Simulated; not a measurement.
Consider LaCoO₃.

The calculation's input:

```
crystal:
  lattice:
    - [2.7106652673, 1.5650033217, 4.3284811391]
    - [-2.7106652673, 1.5650033217, 4.3284811391]
    - [0.0, -3.1300066435, 4.3284811391]
  atoms:
    - { symbol: La, position: [0.75, 0.75, 0.75] }
    - { symbol: La, position: [0.25, 0.25, 0.25] }
    - { symbol: Co, position: [0.5, 0.5, 0.5], spin: 2.0 }
    - { symbol: Co, position: [0.0, 0.0, 0.0], spin: 2.0 }
    - { symbol: O, position: [0.69785, 0.25, 0.80215] }
    - { symbol: O, position: [0.25, 0.80215, 0.69785] }
    - { symbol: O, position: [0.80215, 0.69785, 0.25] }
    - { symbol: O, position: [0.30215, 0.75, 0.19785] }
    - { symbol: O, position: [0.75, 0.19785, 0.30215] }
    - { symbol: O, position: [0.19785, 0.30215, 0.75] }
hamiltonian:
  xc: rpbe
  pseudopotentials: { kind: paw }
  dispersion: d4
magnetization:
  spin_polarized: true
kpoints:
  mp_grid: { grid: [6, 6, 6] }
scf:
  occupations: { method: fermi_dirac, width: 0.05 }
output:
  forces: true
  stress: true
  write_density: true
  write_potential: true
  elf: true
  volumetric_format: npy
relax:
  f_tol: 0.01
  max_steps: 40
  cell: { stress_tol: 0.05 }
```

Command:

```sh
dft run input.yaml --threads 4 --pin off --max-ram 11264MiB --backend cpu --events-out ev --progress --plain --runs-dir out
```

Below, planes, directions and counts refer to the conventional cell (a = 5.46 Å, b = 5.46 Å, c = 12.91 Å, α = 90.00°, β = 90.00°, γ = 120.00°).

The fields are those of the relaxed geometry.

Space group R-3c; the program warned that a starting moment wasn't kept; spin-polarised, but the moments vanished.

All numbers below come from Kohn-Sham DFT of a periodic cell, RPBE with D4, built-in PAW.

> What can the converged valence pseudo-density and electron localisation function tell about the bonding?

La–O (2.38 Å): ρ is about 0.5 e/Å³ halfway; the ELF is about 0.25 at the midpoint (no localised pair shows between them).

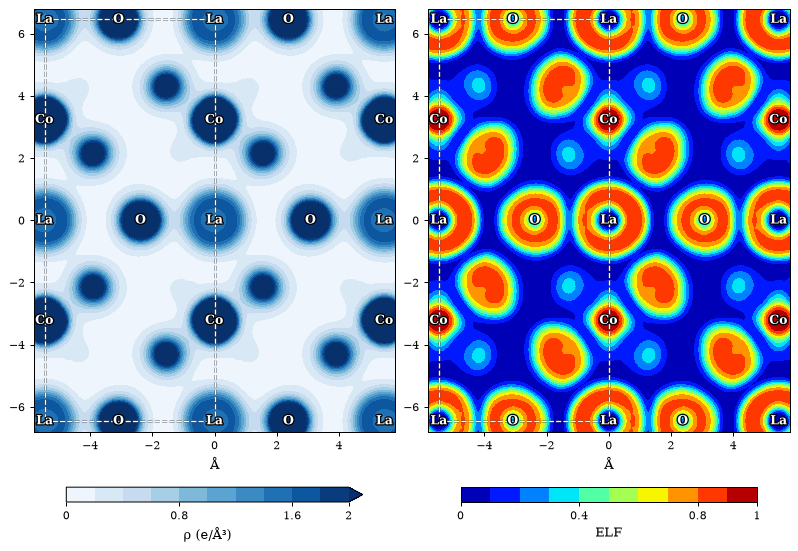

Computed valence pseudo-density and electron localisation function on the (010) plane of the conventional cell, in this order. Atoms just off the plane (O, 0.5 Å away) can leave unmarked features too.

In a PAW calculation such maps are meaningful between the atoms, not at the nuclei.

The RPBE+D4 cell relaxation behind this (10 atoms in its input) took 2.4 min (wall time) on 4 threads of Intel Xeon at 2.7 GHz, with a peak memory of 0.79 GiB. The host was shared, and the program was a development build.
